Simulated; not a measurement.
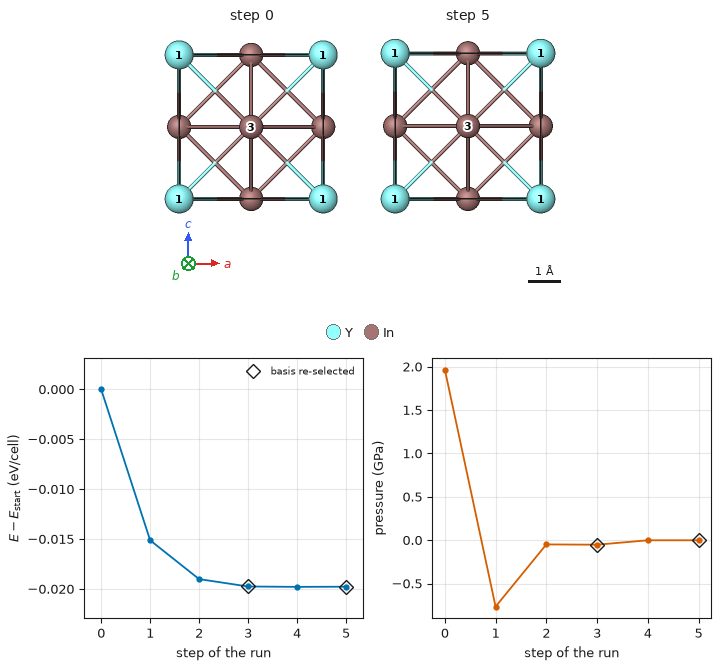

First and last geometry of a relaxation of crystalline YIn3 (built on the database_221 type), with the history of the run. The picture is a ball-and-stick view of the cell of the calculation, seen along the b axis.

Case: structure reported for this formula (Pm-3m, No. 221).

Level of theory: DFT PBE, scalar-relativistic, plane waves, PAW. Set-up: plane-wave cutoff 420 eV; k-point mesh 10 × 10 × 10; occupations gaussian; smearing width 0.1 eV; no spin polarisation; cell and atoms relaxed; force threshold 0.01 eV/Å; at most 80 steps.

Read the history and describe the run.

Answer. It converged. The atoms keep their places relative to the cell (all moves are under 0.005 Å). Cell: a = b = c 4.600 → 4.652 Å (+1.1 %). Volume +3.4 %. Among the contacts that change: In–Y 3.253 → 3.289 Å, In–In 3.253 → 3.289 Å. The space group stays Pm-3m (No. 221). After 3 accepted moves (5 points after the start) the energy has fallen by 19.8 meV per cell of the calculation. All forces vanish by symmetry, so only the cell relaxes. Pressure: 1.97 GPa at the start and 0.00 GPa at the end. At 2 points the geometry stayed and the basis and grid were re-selected for the new cell (energy shift of 0.7 meV per cell of the calculation at most each time). Cost: 68 s on 1 thread of Arm Neoverse V1, with other jobs on the host, peak memory 0.43 GiB.
